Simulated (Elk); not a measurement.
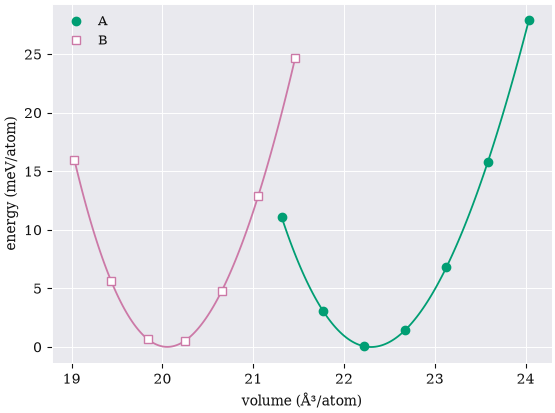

The figure compares two calculations of the energy against volume, each curve from its own zero. The first is for AlAs, space group F-43m (No. 216).

The cell holds 2 atoms.

Method: all-electron LAPW DFT, no spin polarisation; energies at scaled volumes of the given cell, shape and fractions fixed, counted from the fit's minimum, third-order Birch-Murnaghan fit (Elk 11.2.3 (patched build)). Level: LDA.

k mesh 8×8×8; occupations Fermi–Dirac; smearing width 0.05 eV; potentials APW+lo converged; program settings rgkmax 10.

In the second, As is replaced by P on all its sites, which gives AlP in the same structure.

> Which of A and B is the second calculation, and what did the change do?

B. The equilibrium volume falls from 22.30 to 20.05 Å³/atom (−10 %) and the bulk modulus rises from 75.4 to 89.7 GPa (+19 %).

V0 and the bulk modulus come from third-order Birch–Murnaghan fits.

Cost: of two timed runs behind this (LDA equation of state; inputs of 2 atoms), the shorter took 16 min of wall time and the longer 18 min, on 2 threads of Arm Neoverse V2. Launch command: `OMP_NUM_THREADS=2 elk`. The hosts were shared, so the times are rough.
